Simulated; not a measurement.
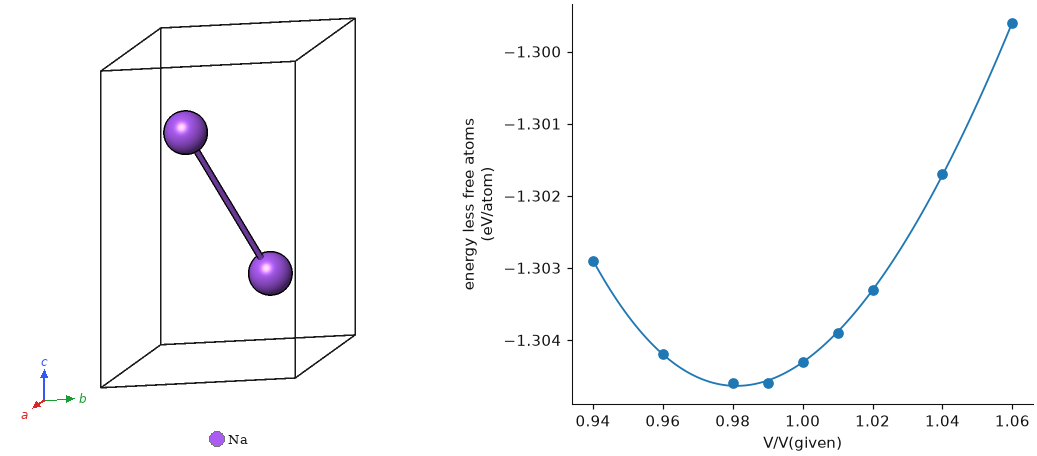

The picture above shows the energy less free atoms against V/V(given) for Na, space group P6_3/mmc (No. 194). The conventional cell is drawn beside the plot.

Structure:
```
Na
1.0
     3.76700    0.00000    0.00000
    -1.88350    3.26232    0.00000
     0.00000    0.00000    6.15400
Na
2
Direct
  0.33333 0.66667 0.25000
  0.66667 0.33333 0.75000
```

Computed with an electronic-structure code: periodic Kohn-Sham DFT of a crystal at fixed atoms, scaled to the stated factor times the given cell; pressure positive in compression, energy less spherical unpolarised free atoms. Level: PBE.

method all-electron LAPW; relativity scalar; k mesh 13×13×7; occupations Fermi–Dirac; smearing width 0.05 eV; basis error target 0.25 (meV/atom); nucleus Gaussian.

V(given) is 37.81 Å³/atom.

From this curve and the settings, what does the calculation give for the pressure at the same points?

The pressure falls from 0.361 GPa at V/V(given) 0.94 to −0.514 GPa at 1.06, and changes sign near 0.98.

```json
{"V/V(given)": "0.94", "pressure (GPa)": "0.361"}
{"V/V(given)": "0.96", "pressure (GPa)": "0.178"}
{"V/V(given)": "0.98", "pressure (GPa)": "0.012"}
{"V/V(given)": "0.99", "pressure (GPa)": "-0.065"}
{"V/V(given)": "1.00", "pressure (GPa)": "-0.139"}
{"V/V(given)": "1.01", "pressure (GPa)": "-0.209"}
{"V/V(given)": "1.02", "pressure (GPa)": "-0.276"}
{"V/V(given)": "1.04", "pressure (GPa)": "-0.401"}
{"V/V(given)": "1.06", "pressure (GPa)": "-0.514"}
```

Limits of the calculation: the atomic fractions, and in a volume scan the shape, are frozen while scaling, which makes layered, chain and framework solids too stiff.

Cost: 9 timed runs behind this (inputs of 2 atoms) needed 3.3 to 6.7 s of wall time each (median 3.9 s), on one thread of Intel Xeon 6975P-C (Granite Rapids). Launch command: `dft run input.yaml --threads 1 --pin off --max-ram 3072MiB --backend cpu --events-out ev --progress --plain --runs-dir out`. The hosts were shared with other jobs. The program was a development build.
